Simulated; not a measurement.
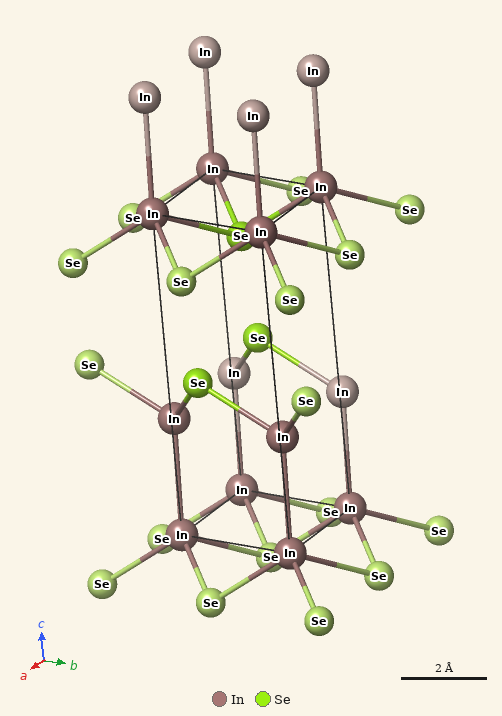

This ball-and-stick model is shown from a general direction. Atoms at the boundary of the unit cell (the box) are drawn once for each face, edge or corner they touch. Bonded atoms from the next cells complete the picture, in fainter colours. Cell: a = 4.013 Å, b = 4.047 Å, c = 8.678 Å, α = 77.05°, β = 76.90°, γ = 60.41°.

What structure is drawn here?

The structure is one of InSe. The structure is triclinic, space group P1. The cell holds 4 atoms (2 In, 2 Se), Z = 2.

Starting structure: an entry, possibly a prediction, of the Crystallography Open Database. The cell was then strained or its atoms displaced on purpose. It was set up as input for a calculation with the program.

The PBEsol single point behind this (4 atoms in its input) lasted 9.6 s of wall time on one thread (processor not recorded). The program was a development build.
